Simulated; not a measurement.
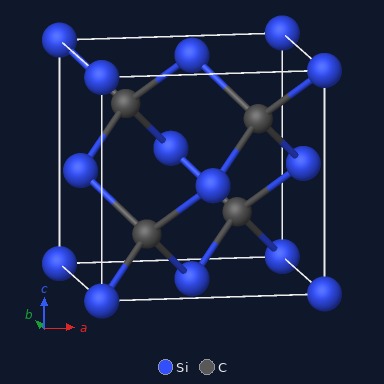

System: SiC, space group F-43m (No. 216). The picture shows the conventional cell.

Structure:
```yaml
crystal:
  lattice:
    - [0.00000, 2.17400, 2.17400]
    - [2.17400, 0.00000, 2.17400]
    - [2.17400, 2.17400, 0.00000]
  atoms:
    - { symbol: Si, position: [0.00000, 0.00000, 0.00000] }
    - { symbol: C, position: [0.75000, 0.75000, 0.75000] }
```

One of the inputs:
```
crystal:
  lattice:
    - [0.0, 2.174, 2.174]
    - [2.174, 0.0, 2.174]
    - [2.174, 2.174, 0.0]
  atoms:
    - { symbol: Si, position: [0.0, 0.0, 0.0] }
    - { symbol: C, position: [0.75, 0.75, 0.75] }
kpoints:
  mp_grid: { grid: [16, 16, 16] }
  band_path:
    path:
      - [0.0, 0.0, 0.0]
      - [-0.5, -0.5, 0.0]
      - [-0.375, -0.375, 0.25]
      - [-0.375, 0.0, 0.375]
      - [0.0, 0.0, 0.0]
      - [0.0, 0.0, 0.5]
      - [-0.5, -0.25, 0.25]
      - [-0.5, -0.5, 0.0]
    npoints: 8
scf:
  occupations: { method: fermi_dirac, width: 0.05 }
hamiltonian:
  xc: pbe
  pseudopotentials: { kind: all_electron, lapw: { basis_error: 0.00025 } }
output:
  forces: true
  stress: true
  eigenvalues: true
  populations: true
  dos: { projected: true, de: 0.2, e_range: [-14, 8] }
```

Computed with an electronic-structure code: periodic Kohn-Sham DFT of a crystal at fixed atoms, scaled to the stated factor times the given cell; pressure positive in compression, energy less spherical unpolarised free atoms. Level: PBE.

```
           setting              value
            method  all-electron LAPW
        relativity             scalar
            k mesh           16×16×16
       occupations        Fermi–Dirac
    smearing width            0.05 eV
basis error target    0.25 (meV/atom)
           nucleus           Gaussian
```

V(given) is 10.27 Å³/atom.

Predict the energy less free atoms and pressure against V/V(given). The V/V(given) takes the values 0.950, 0.975, 1.000, 1.025, 1.050.

A third-order Birch–Murnaghan fit gives V0 = 10.50 Å³/atom, B0 = 212 GPa and B′ = 4.0. The energy less free atoms is −7.4854 eV/atom at V/V(given) 0.950 and −7.5195 eV/atom at 1.050; the lowest computed point is at V/V(given) 1.025 (−7.5244 eV/atom). The pressure falls from 17.9 GPa at V/V(given) 0.950 to −5.4 GPa at 1.050, and changes sign near 1.022.

```json
{"V/V(given)": "0.950", "energy less free atoms (eV/atom)": "-7.4854", "pressure (GPa)": "17.9"}
{"V/V(given)": "0.975", "energy less free atoms (eV/atom)": "-7.5085", "pressure (GPa)": "11.0"}
{"V/V(given)": "1.000", "energy less free atoms (eV/atom)": "-7.5211", "pressure (GPa)": "4.8"}
{"V/V(given)": "1.025", "energy less free atoms (eV/atom)": "-7.5244", "pressure (GPa)": "-0.6"}
{"V/V(given)": "1.050", "energy less free atoms (eV/atom)": "-7.5195", "pressure (GPa)": "-5.4"}
```

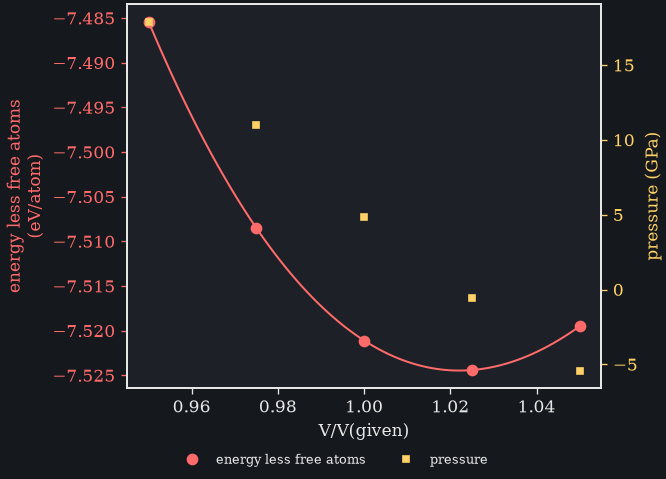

Time and hardware: 5 timed runs behind this (inputs of 2 atoms) needed 11 to 13 s of wall time each (median 12 s), on one thread (processor not recorded). The program was a development build.
